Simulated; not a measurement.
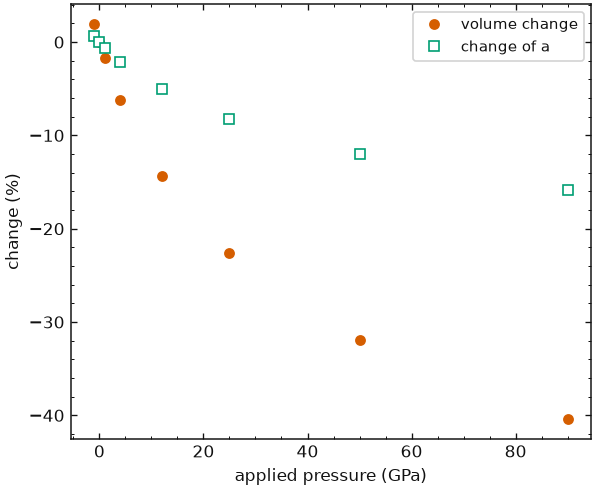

Plotted: volume change and change of a against applied pressure for BiTe, space group Fm-3m (No. 225).

Cell as given: a = 4.522 Å, b = 4.522 Å, c = 4.522 Å, α = 60.00°, β = 60.00°, γ = 60.00°; 2 atoms.

How it was computed, with an electronic-structure code: volume, enthalpy and cell of a crystal along a series of hydrostatic pressures at zero temperature, keeping its symmetry; changes are against the given cell; the k mesh follows the cell and the gap; plane waves with PAW datasets, Γ-centred k mesh. Level: PBEsol, no spin polarisation.

- wave cutoff: 420 eV
- occupations: Gaussian
- k mesh at zero pressure: 12×12×12
- smearing width at zero pressure: 0.1 eV

The change of b equals the change of a; the change of c equals the change of a.

**How does the volume change vary with applied pressure?**

It falls from 1.96 % at applied pressure −1 GPa to −40.40 % at 90 GPa.

**What does the change of a do across the range?**

It falls from 0.65 % at applied pressure −1 GPa to −15.85 % at 90 GPa.

Keep in mind: far from the equilibrium volume.

The computed values:

| applied pressure (GPa) | volume change (%) | change of a (%) |
| --- | --- | --- |
| −1 | 1.96 | 0.65 |
| 0 | 0.00 | 0.00 |
| 1 | −1.75 | −0.59 |
| 4 | −6.17 | −2.10 |
| 12 | −14.31 | −5.02 |
| 25 | −22.63 | −8.20 |
| 50 | −31.90 | −12.02 |
| 90 | −40.40 | −15.85 |

Timing: 8 timed runs behind this (inputs of 2 atoms) took 17 to 46 s of wall time each (median 40 s), on 1 to 2 threads of Arm Neoverse V1 or Intel Xeon at 2.5 GHz (Skylake/Cascade Lake). Among them: PBEsol cell relaxation, 17 s on 2 threads. Launch command of the longest: `dft run input.yaml --threads 1 --pin off --max-ram 2560MiB --backend cpu --events-out ev --progress --plain --runs-dir out`. The hosts were shared, and the program was a development build.
